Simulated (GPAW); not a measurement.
# CeSb (Fm-3m) in GPAW: convergence with density grid spacing (A)

Aim: find how far density grid spacing (A) must go before the results for CeSb settle, at r2SCAN. This setting moves, with any that are tied to it; all else stays.

Everything below comes from runs of GPAW 26.7.0. Logs are shortened: lines on timing, memory, paths and dates and some standing lists are left out, and cuts for length are marked. The log counts tension as positive stress, the text compression.

### Step 1. The crystal as given

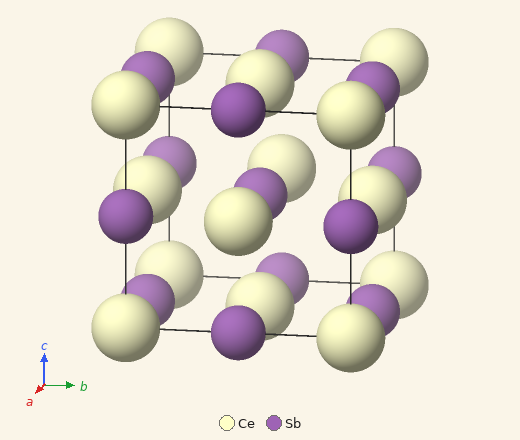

The structure, seen slightly off an axis (cerium light yellow, antimony purple).

### Step 2. With density grid spacing (A) 0.24

run.py reads:

```python
from ase import Atoms
from ase.dft.bandgap import bandgap
from ase.io import write
from ase.units import GPa
from gpaw import GPAW, PW

atoms = Atoms(['Ce', 'Sb'],
              cell=[[0.0, 3.1995, 3.1995],
                    [3.1995, 0.0, 3.1995],
                    [3.1995, 3.1995, 0.0]],
              scaled_positions=[[0.0, 0.0, 0.0],
                                [0.5, 0.5, 0.5]],
              pbc=True)
atoms.set_initial_magnetic_moments([1.0, 0.0])

calc = GPAW(mode=PW(800),
            h=0.24,
            xc='MGGA_X_R2SCAN+MGGA_C_R2SCAN',
            kpts={'size': (6, 6, 6), 'gamma': True},
            occupations={'name': 'fermi-dirac', 'width': 0.05},
            nbands=27,
            convergence={'density': 1e-05, 'energy': 1e-05},
            maxiter=100,
            txt='gpaw.txt')
atoms.calc = calc
energy = atoms.get_potential_energy()
forces = atoms.get_forces()
stress = atoms.get_stress()
calc.write('gs.gpw')
write('result.traj', atoms)
print(f'Energy: {energy:.6f} eV')
print('Forces (eV/A):')
print(forces.round(4))
print('Stress (GPa):', (stress / GPa).round(3))
print('Moments:', calc.get_magnetic_moments().round(3))
print('Fermi level:', round(calc.get_fermi_level(), 4), 'eV')
print(f'Gap: {bandgap(calc)[0]:.4f} eV, direct: {bandgap(calc, direct=True)[0]:.4f} eV')
```

Potentials or basis: GPAW PAW data sets (gpaw-data 1.2.1), pw.

Command:

```bash
$ OMP_NUM_THREADS=1 python run.py
```

Wall time 2.8 min (1 thread of Arm Neoverse V1, shared host); peak memory 1.1 GiB.

Results:

```
Free energy            : -41.7664 eV
Pressure               : -0.2 GPa
Band gap on the k mesh : none (metal or under the smearing width)
Net moment             : 0.91 μB per cell
Site moments           : Ce +0.80; Sb -0.03 μB
```

### Step 3. With density grid spacing (A) 0.2

run.py, as its differences from that of step 2:

```diff
@@ -16,3 +16,3 @@
 calc = GPAW(mode=PW(800),
-            h=0.24,
+            h=0.2,
             xc='MGGA_X_R2SCAN+MGGA_C_R2SCAN',
```

Potentials or basis: GPAW PAW data sets (gpaw-data 1.2.1), pw.

Command:

```bash
$ OMP_NUM_THREADS=1 python run.py
```

Wall time 4.9 min (1 thread of Arm Neoverse V1, shared host); peak memory 1.1 GiB.

Results:

```
Free energy            : -41.7664 eV
Pressure               : -0.2 GPa
Band gap on the k mesh : none (metal or under the smearing width)
Net moment             : 0.91 μB per cell
Site moments           : Ce +0.80; Sb -0.03 μB
```

### Step 4. With density grid spacing (A) 0.17

run.py, as its differences from that of step 3:

```diff
@@ -16,3 +16,3 @@
 calc = GPAW(mode=PW(800),
-            h=0.2,
+            h=0.17,
             xc='MGGA_X_R2SCAN+MGGA_C_R2SCAN',
```

Command:

```bash
$ OMP_NUM_THREADS=1 python run.py
```

Run time: 7 min. Hardware: 1 thread of Arm Neoverse V1, shared host; peak memory 1.1 GiB.

Results:

| Item | Value |
| --- | --- |
| Free energy | -41.7664 eV |
| Pressure | -0.2 GPa |
| Band gap on the k mesh | none (metal or under the smearing width) |
| Net moment | 0.91 μB per cell |
| Site moments | Ce +0.80; Sb -0.03 μB |

### Step 5. With density grid spacing (A) 0.15

run.py, as its differences from that of step 4:

```diff
@@ -16,3 +16,3 @@
 calc = GPAW(mode=PW(800),
-            h=0.17,
+            h=0.15,
             xc='MGGA_X_R2SCAN+MGGA_C_R2SCAN',
```

Command:

```bash
$ OMP_NUM_THREADS=1 python run.py
```

It took 6.8 min on 1 thread of Arm Neoverse V1, shared host; peak memory 1.1 GiB.

It converged, with:

```
Free energy            : -41.7663 eV
Pressure               : -0.2 GPa
Band gap on the k mesh : none (metal or under the smearing width)
Net moment             : 0.91 μB per cell
Site moments           : Ce +0.80; Sb -0.03 μB
```

### Step 6. With density grid spacing (A) 0.13

run.py, as its differences from that of step 5:

```diff
@@ -16,3 +16,3 @@
 calc = GPAW(mode=PW(800),
-            h=0.15,
+            h=0.13,
             xc='MGGA_X_R2SCAN+MGGA_C_R2SCAN',
```

Potentials or basis: GPAW PAW data sets (gpaw-data 1.2.1), pw.

Command:

```bash
$ OMP_NUM_THREADS=1 python run.py
```

gpaw.txt:

```text
__  _  _
 | _ |_)|_||  |
 |__||  | ||/\| - 26.7.0

Input parameters:
  mode=PW(ecut=800.0),
  convergence={'density': 1e-05, 'energy': 1e-05},
  h=0.13,
  kpts=MonkhorstPack(size=(6, 6, 6), gamma=True),
  maxiter=100,
  nbands=27,
  occupations=Occupations(name='fermi-dirac', width=0.05),
  xc=XC(name='MGGA_X_R2SCAN+MGGA_C_R2SCAN')

Diagonalizing LCAO Hamiltonian
Converting LCAO to pw mode

                 Sb

       Ce

Atoms  # Å, Bohr magnetons
|   | symbol |        x |        y |        z |    initial magnetic moments |
|---|--------|----------|----------|----------|-----------------------------|
| 0 |     Ce | 0.000000 | 0.000000 | 0.000000 | ( 0.0000,  0.0000,  1.0000) |
| 1 |     Sb | 3.199500 | 3.199500 | 3.199500 | ( 0.0000,  0.0000,  0.0000) |

Unit cell  # Å
| periodic |        x |        y |        z |  lengths |    angles |
|----------|----------|----------|----------|----------|-----------|
|      yes | 0.000000 | 3.199500 | 3.199500 | 4.524776 | 60.000000 |
|      yes | 3.199500 | 0.000000 | 3.199500 | 4.524776 | 60.000000 |
|      yes | 3.199500 | 3.199500 | 0.000000 | 4.524776 | 60.000000 |

Number of symmetries: 48
Symmetry operations  # r_c * U_cc + t_c -> r_c
|    | kind |            matrix            |
|----|------|------------------------------|
|  0 |  σ   |  1, 0, 0,  1, 0,-1,  1,-1, 0 |
|  1 |  C2  |  1, 0, 0,  1,-1, 0,  1, 0,-1 |
|  2 |  E   |  1, 0, 0,  0, 1, 0,  0, 0, 1 |
|  3 |  σ   |  1, 0, 0,  0, 0, 1,  0, 1, 0 |
|  4 |  C4  |  1, 0,-1,  1, 0, 0,  1,-1, 0 |
|  5 |  S6  |  1, 0,-1,  1,-1, 0,  1, 0, 0 |
|  6 |  σ   |  1, 0,-1,  0, 1,-1,  0, 0,-1 |
|  7 |  C3  |  1, 0,-1,  0, 0,-1,  0, 1,-1 |
|  8 |  S6  |  1,-1, 0,  1, 0, 0,  1, 0,-1 |
|  9 |  C4  |  1,-1, 0,  1, 0,-1,  1, 0, 0 |
| 10 |  C3  |  1,-1, 0,  0,-1, 1,  0,-1, 0 |
| 11 |  σ   |  1,-1, 0,  0,-1, 0,  0,-1, 1 |
| 12 |  σ   |  0, 1, 0,  1, 0, 0,  0, 0, 1 |
| 13 |  C4  |  0, 1, 0,  0, 1,-1, -1, 1, 0 |
| 14 |  C3  |  0, 1, 0,  0, 0, 1,  1, 0, 0 |
| 15 |  S6  |  0, 1, 0, -1, 1, 0,  0, 1,-1 |
| 16 |  C2  |  0, 1,-1,  1, 0,-1,  0, 0,-1 |
| 17 |  σ   |  0, 1,-1,  0, 1, 0, -1, 1, 0 |
| 18 |  S4  |  0, 1,-1,  0, 0,-1,  1, 0,-1 |
| 19 |  C4  |  0, 1,-1, -1, 1, 0,  0, 1, 0 |
| 20 |  C3  |  0, 0, 1,  1, 0, 0,  0, 1, 0 |
| 21 |  σ   |  0, 0, 1,  0, 1, 0,  1, 0, 0 |
| 22 |  S6  |  0, 0, 1,  0,-1, 1, -1, 0, 1 |
| 23 |  C4  |  0, 0, 1, -1, 0, 1,  0,-1, 1 |
| 24 |  S4  |  0, 0,-1,  1, 0,-1,  0, 1,-1 |
| 25 |  C3  |  0, 0,-1,  0, 1,-1,  1, 0,-1 |
| 26 |  C2  |  0, 0,-1,  0,-1, 0, -1, 0, 0 |
| 27 |  S6  |  0, 0,-1, -1, 0, 0,  0,-1, 0 |
| 28 |  S4  |  0,-1, 1,  1,-1, 0,  0,-1, 0 |
| 29 |  C4  |  0,-1, 1,  0, 0, 1, -1, 0, 1 |
| 30 |  C2  |  0,-1, 1,  0,-1, 0,  1,-1, 0 |
| 31 |  σ   |  0,-1, 1, -1, 0, 1,  0, 0, 1 |
| 32 |  C3  |  0,-1, 0,  1,-1, 0,  0,-1, 1 |
| 33 |  S6  |  0,-1, 0,  0, 0,-1, -1, 0, 0 |
| 34 |  S4  |  0,-1, 0,  0,-1, 1,  1,-1, 0 |
| 35 |  C2  |  0,-1, 0, -1, 0, 0,  0, 0,-1 |
| 36 |  C2  | -1, 1, 0,  0, 1, 0,  0, 1,-1 |
| 37 |  S6  | -1, 1, 0,  0, 1,-1,  0, 1, 0 |
| 38 |  S4  | -1, 1, 0, -1, 0, 1, -1, 0, 0 |
[... 132 lines left out ...]
poisson solver:
  ecut: 6400.0  # eV

xc functional:
  name: MGGA_X_R2SCAN+MGGA_C_R2SCAN with 2 nearest neighbor stencil

convergence criteria:
- Maximum integral of absolute [dens]ity change: 1e-05 electrons / valence electron
- Maximum [total energy] change in last 3 cyles: 1e-05 eV / valence electron
- Maximum integral of absolute [eigenst]ate change: 4e-08 eV^2 / valence electron
maximum number of iterations: 100

SCF iterations
|iter     | |      energy | eigst |  dens |  magmom |
|---------|-|-------------|-------|-------|---------|
|iter:   1| |  -52.838787 | +0.04 |       |  +0.9964|
|iter:   2| |  -41.192618 | -0.65 | -0.31 |  +1.2217|
|iter:   3| |  -41.671642 | -1.91 | -1.21 |  +1.2062|
|iter:   4| |  -41.923651 | -1.17 | -1.22 |  +0.9745|
|iter:   5| |  -41.736191 | -2.59 | -1.28 |  +0.9822|
|iter:   6| |  -41.716160 | -2.48 | -1.55 |  +0.9227|
|iter:   7| |  -41.731597 | -3.24 | -2.01 |  +0.8957|
|iter:   8| |  -41.725388 | -3.60 | -1.96 |  +0.8782|
|iter:   9| |  -41.723276 | -3.37 | -2.33 |  +0.8768|
|iter:  10| |  -41.724404 | -4.59 | -2.27 |  +0.8783|
|iter:  11| |  -41.724016 | -4.41 | -2.21 |  +0.8808|
|iter:  12| |  -41.724857 | -4.56 | -2.50 |  +0.8839|
|iter:  13| |  -41.725265 | -5.53 | -2.81 |  +0.8898|
|iter:  14| |  -41.726172 | -5.11 | -2.89 |  +0.9030|
|iter:  15| |  -41.727294 | -4.80 | -3.13 |  +0.9131|
|iter:  16| |  -41.729384 | -4.35 | -3.32 |  +0.9164|
|iter:  17| |  -41.733641 | -3.67 | -3.24 |  +0.9169|
|iter:  18| |  -41.733803 | -5.03 | -3.01 |  +0.9131|
|iter:  19| |  -41.733227 | -5.20 | -3.35 |  +0.9107|
|iter:  20| |  -41.733985 | -4.94 | -3.91 |  +0.9105|
|iter:  21| |  -41.733816 | -5.98 | -3.85 |  +0.9105|
|iter:  22| |  -41.733749c| -6.99 | -4.50 |  +0.9104|
|iter:  23| |  -41.733789c| -7.29 | -4.87 |  +0.9104|
|iter:  24| |  -41.733810c| -7.90c| -5.02c|  +0.9104|

Converged in 24 steps
Energy contributions relative to reference atoms: (reference = -417385.880913)

Energy contributions:
  Kinetic:         -12.299638
  Coulomb:          11.784028
  Zero:             -0.565992
  External:          0.000000
  Xc:              -40.619754
  Entropy:          -0.064907
  Spinorbit:         0.000000
  ----------------------------
  Free energy:     -41.766264
  Extrapolated:    -41.733810

dipole moment: (-40.763170, -40.763170, -40.763170)  # |e|*Ang

Total magnetic moment: (0.000000, 0.000000, 0.910439)

Local magnetic moments
|        x |        y |         z |
|----------|----------|-----------|
| 0.000000 | 0.000000 |  0.797426 |  # Ce   0
| 0.000000 | 0.000000 | -0.031111 |  # Sb   1

Fermi level: 8.256
Eigenvalues  # (at kpt = [0.000, 0.000, 0.000])
| band index |      eig [eV] | occ [0-1] |      eig [eV] | occ [0-1] |
|------------|---------------|-----------|---------------|-----------|
|          0 |       -28.153 |     1.000 |       -27.661 |     1.000 |
|        ... |               |           |               |           |
|          6 |       -10.365 |     1.000 |        -9.978 |     1.000 |
|          7 |       -10.365 |     1.000 |        -9.978 |     1.000 |
|          8 |       -10.365 |     1.000 |        -9.978 |     1.000 |
|          9 |        -1.719 |     1.000 |        -1.727 |     1.000 |
|         10 |         7.453 |     1.000 |         7.684 |     1.000 |
|         11 |         7.453 |     1.000 |         7.684 |     1.000 |
|         12 |         7.453 |     1.000 |         7.684 |     1.000 |
|         13 |         8.155 |     0.882 |         9.293 |     0.000 |
|         14 |         8.497 |     0.008 |         9.293 |     0.000 |
|         15 |         8.497 |     0.008 |         9.293 |     0.000 |
|         16 |         8.497 |     0.008 |         9.307 |     0.000 |
|         17 |         9.087 |     0.000 |         9.335 |     0.000 |
|         18 |         9.087 |     0.000 |         9.335 |     0.000 |
|         19 |         9.087 |     0.000 |         9.335 |     0.000 |
|         20 |         9.752 |     0.000 |         9.845 |     0.000 |
|        ... |               |           |               |           |
|         26 |        15.101 |     0.000 |        15.430 |     0.000 |

No gap
No difference between direct/indirect transitions

Forces  # eV/Ang
|        x |        y |        z |
|----------|----------|----------|
|  0.00000 | -0.00000 | -0.00000 |  # Ce   0
| -0.00000 |  0.00000 | -0.00000 |  # Sb   1

Stress tensor  # eV/Ang^3
|         x |         y |         z |
|-----------|-----------|-----------|
|  0.001150 | -0.000000 | -0.000000 |
| -0.000000 |  0.001150 |  0.000000 |
| -0.000000 |  0.000000 |  0.001150 |

# Writing to gs.gpw (mode='')
```

It took 14 min on 1 thread of Arm Neoverse V1, shared host; peak memory 1.2 GiB.

What came out:

| Item | Value |
| --- | --- |
| Free energy | -41.7663 eV |
| Pressure | -0.2 GPa |
| Band gap on the k mesh | none (metal or under the smearing width) |
| Net moment | 0.91 μB per cell |
| Site moments | Ce +0.80; Sb -0.03 μB |

### Step 7. With density grid spacing (A) 0.11

run.py, as its differences from that of step 6:

```diff
@@ -16,3 +16,3 @@
 calc = GPAW(mode=PW(800),
-            h=0.13,
+            h=0.11,
             xc='MGGA_X_R2SCAN+MGGA_C_R2SCAN',
```

Command:

```bash
$ OMP_NUM_THREADS=1 python run.py
```

Run time: 5.6 min. Hardware: 1 thread of Arm Neoverse V1, shared host.

The calculation hadn't finished when its time ran out.

### Step 8. Summary

```
density grid spacing (A)  energy less the tightest run, at zero smearing (meV/atom)  SCF cycles  CPU time (s)  peak memory (GiB)
                    0.24                                                      -0.06          25           170                1.1
                     0.2                                                      -0.06          24           300                1.1
                    0.17                                                      -0.06          25           420                1.1
                    0.15                                                       0.00          24           410                1.1
                    0.13                                                       0.00          24           810                1.2
                    0.11                                      timed out after 330 s           -             -                  -
```

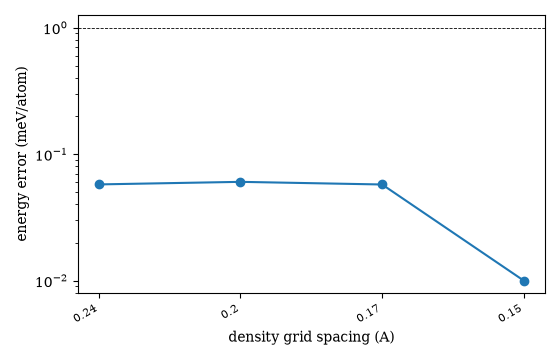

Size of the energy error against the tightest run, which is left out; errors under 0.01 meV/atom are drawn at 0.01, and the dashed line marks 1 meV/atom.

Against the tightest run, the energy stays within 1 meV/atom from 0.24 on. The tightest run that finished is the yardstick and may itself not be fully converged.

Caveats: one-centre terms of the f shell are cut off; the magnetic or orbital state may not be the lowest; the PAW data sets were made with another functional, which shifts forces and pressure a little; spin-orbit coupling is left out, which moves the levels of the heavy elements; without U or exact exchange the open f shell lies at the Fermi level, which spoils levels, moments and volumes.
